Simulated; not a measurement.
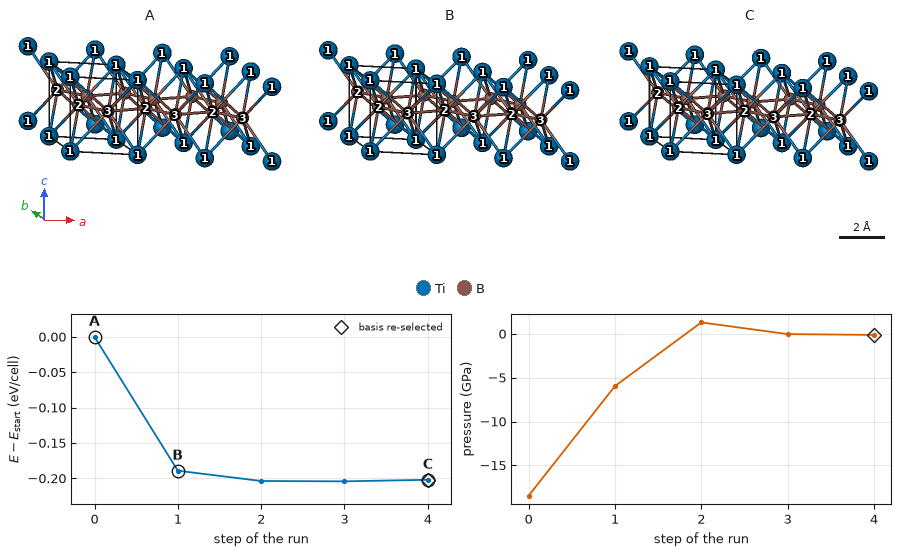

Frames of a relaxation of a crystal of TiB2 (a generated structure, set up in P6/mmm) (coarse preliminary run), marked on the history of the run. A ball-and-stick model of the cell of the calculation, repeated 3 × 2 × 1 with one cell outlined, seen slightly off an axis.

Case: Zr → Ti on all its sites, cell and atoms relaxed.

The calculation used an electronic-structure code, DFT PBE, scalar-relativistic, plane waves, PAW.

The input:
```yaml
crystal:
  lattice:
    - [3.0795141415, 0.0, 0.0]
    - [-1.5397570708, 2.6669374779, 0.0]
    - [0.0, 0.0, 3.4404160239]
  atoms:
    - { symbol: Ti, position: [0.0, 0.0, 0.0] }
    - { symbol: B, position: [0.3333333333, 0.6666666667, 0.5] }
    - { symbol: B, position: [0.6666666667, 0.3333333333, 0.5] }
basis:
  ecutwfc: 420
kpoints:
  mp_grid: { grid: [9, 9, 6] }
hamiltonian:
  xc: pbe
scf:
  occupations: { method: gaussian, width: 0.1 }
output:
  forces: true
  stress: true
  eigenvalues: true
relax:
  adjacent_minimum: "off"
  f_tol: 0.05
  max_steps: 60
  cell: { stress_tol: 0.5 }
```

Command:
```bash
dft run input.yaml --threads 1 --pin off --max-ram 1331MiB --backend cpu --events-out ev --progress --plain --runs-dir out
```

**Describe the path.**

After 3 accepted moves (4 points after the start) the energy has fallen by 0.202 eV per cell of the calculation. All forces vanish by symmetry, so only the cell relaxes. The pressure goes from −18.47 to −0.12 GPa. The SCF was repeated once at an unchanged geometry on a basis and grid sized afresh for the cell, which shifted the energy by 2.2 meV per cell of the calculation at most. No atom moves by more than 0.005 Å relative to the cell. The drawn cell changes as follows: a = b 3.080 → 3.033 Å (−1.5 %), c 3.440 → 3.223 Å (−6.3 %); the volume changes by −9.1 %. Near-neighbour distances that change, for instance: Ti1–B2 2.474 → 2.380 Å, Ti1–Ti1 3.080 → 3.033 Å, B2–B3 1.778 → 1.751 Å. The space group stays P6/mmm (No. 191). The run took of the order of 12 core-seconds on a shared host. Energy changes below include the shifts from bases selected anew. From step 0 to 1: volume −6.7 %, energy −0.189 eV per cell of the calculation. From step 1 to 4: volume −2.5 %, energy −12.8 meV per cell of the calculation.
